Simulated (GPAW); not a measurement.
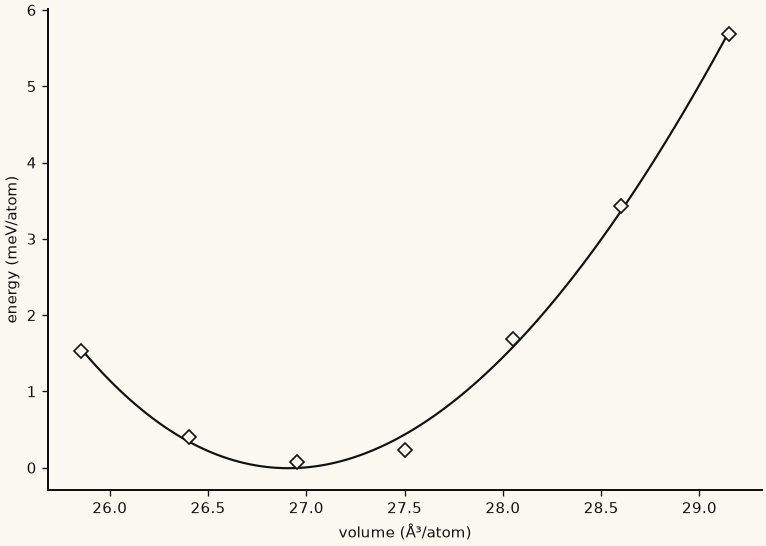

The figure shows the energy against volume for RbH, space group Fm-3m (No. 225).

The given structure:
```
CELL_PARAMETERS angstrom
4.26880 0.00000 0.00000
2.13440 3.69689 0.00000
2.13440 1.23230 3.48546
ATOMIC_POSITIONS crystal
Rb 0.00000 0.00000 0.00000
H 0.50000 0.50000 0.50000
```

Calculation (GPAW 26.7.0): PAW DFT in plane waves, on a grid or in atomic orbitals, no spin polarisation; energies at scaled volumes of the given cell, shape and fractions fixed, counted from the fit's minimum, third-order Birch-Murnaghan fit. Level: HSE06.

k mesh 3×3×3; occupations Fermi–Dirac; smearing width 0.05 eV; potentials GPAW PAW data sets (gpaw data 1.2.1); wave cutoff 450 eV; program settings basis pw.

This calculation gives: equilibrium volume 26.91 Å³/atom and bulk modulus 11.3 GPa.

Now H is replaced by Br on all its sites, which gives RbBr in the same structure. What happens?

The equilibrium volume rises from 26.91 to 42.33 Å³/atom (+57 %) and the bulk modulus rises from 11.3 to 12.5 GPa (+11 %).

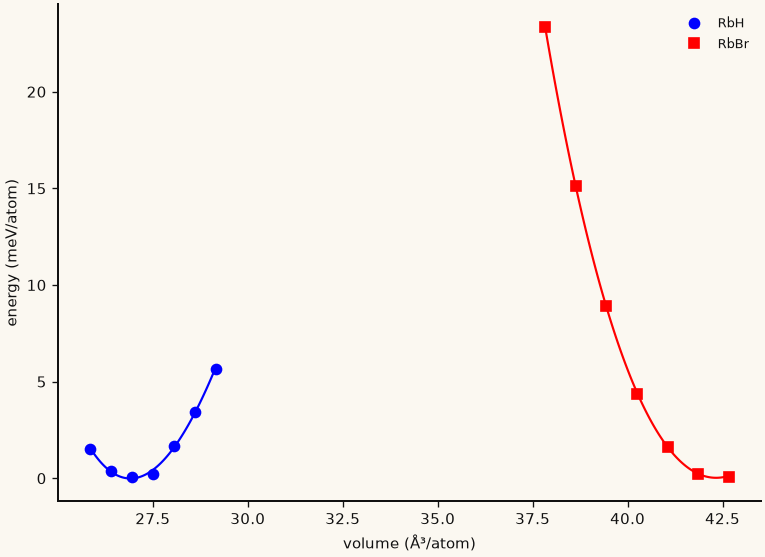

The two results together.

For both, limits of the calculation: coarse k mesh.

V0 and the bulk modulus come from third-order Birch–Murnaghan fits.

Cost: of two timed runs behind this (HSE06 equation of state; inputs of 2 atoms), the shorter needed 31 min of wall time and the longer 33 min, on one thread of Arm Neoverse V1 or Intel Xeon 6975P-C (Granite Rapids). The hosts were shared with other jobs, which can slow a run.
